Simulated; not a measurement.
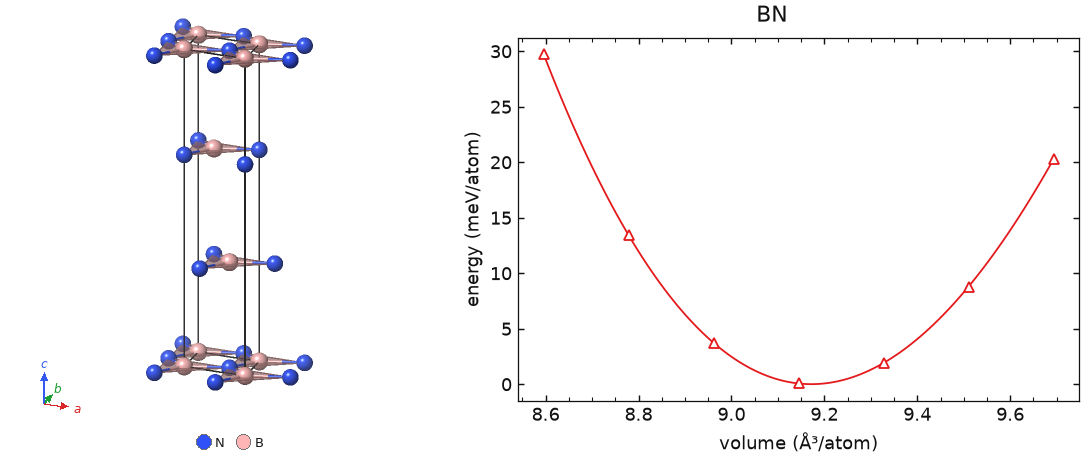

The picture above shows the energy against volume for BN, space group R3m (No. 160). The conventional cell is drawn beside the plot.

Starting cell:
```cif
data_structure
_symmetry_space_group_name_H-M 'P 1'
_symmetry_Int_Tables_number 1
_cell_length_a 3.6693
_cell_length_b 3.6693
_cell_length_c 3.6693
_cell_angle_alpha 39.872
_cell_angle_beta 39.872
_cell_angle_gamma 39.872
_cell_volume 18.29
loop_
_atom_site_label
_atom_site_type_symbol
_atom_site_fract_x
_atom_site_fract_y
_atom_site_fract_z
_atom_site_occupancy
N1 N 0.66724 0.66724 0.66724 1
B1 B 0.00033 0.00033 0.00033 1
```

Calculation: plane-wave DFT, no spin polarisation; energies at scaled volumes of the given cell, shape and fractions fixed, counted from the fit's minimum, third-order Birch-Murnaghan fit. Level: PBEsol.

```json
{"setting": "k mesh", "value": "12×12×12"}
{"setting": "occupations", "value": "Fermi–Dirac"}
{"setting": "smearing width", "value": "0.05 eV"}
{"setting": "potentials", "value": "built-in PAW"}
{"setting": "wave cutoff", "value": "420 eV"}
{"setting": "density cutoff", "value": "1680 eV"}
```

This calculation gives: equilibrium volume 9.17 Å³/atom and bulk modulus 238 GPa.

Now the level changes from PBEsol to LDA. How do these quantities change?

The equilibrium volume falls from 9.17 to 8.98 Å³/atom (−2.1 %) and the bulk modulus rises from 238 to 248 GPa (+4.2 %).

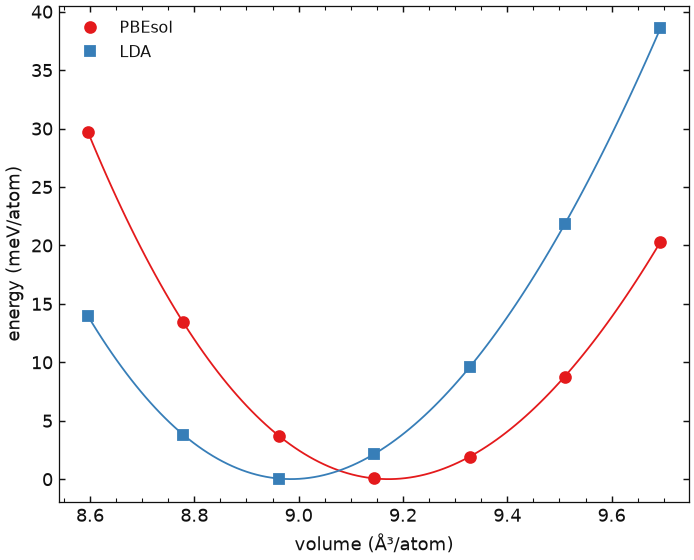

The two results together.

For both, limits of the calculation: the atomic fractions, and in a volume scan the shape, are frozen while scaling, which makes layered, chain and framework solids too stiff.

V0 and the bulk modulus come from third-order Birch–Murnaghan fits.

Wall-clock times with 2 atoms in the input: PBEsol single point (7 runs), 1.5 to 2.2 s each on 2 threads; LDA single point (7 runs), 2.3 to 4.1 s each on one thread; PBEsol equation of state, 12 s on 2 threads; LDA equation of state, 23 s on one thread. They ran on Intel Xeon Platinum 8259CL (Skylake/Cascade Lake) or Intel Xeon at 2.3 GHz. The times give a sense of scale, and aren't a controlled comparison. The hosts were shared, so the times are rough. The program was a development build.
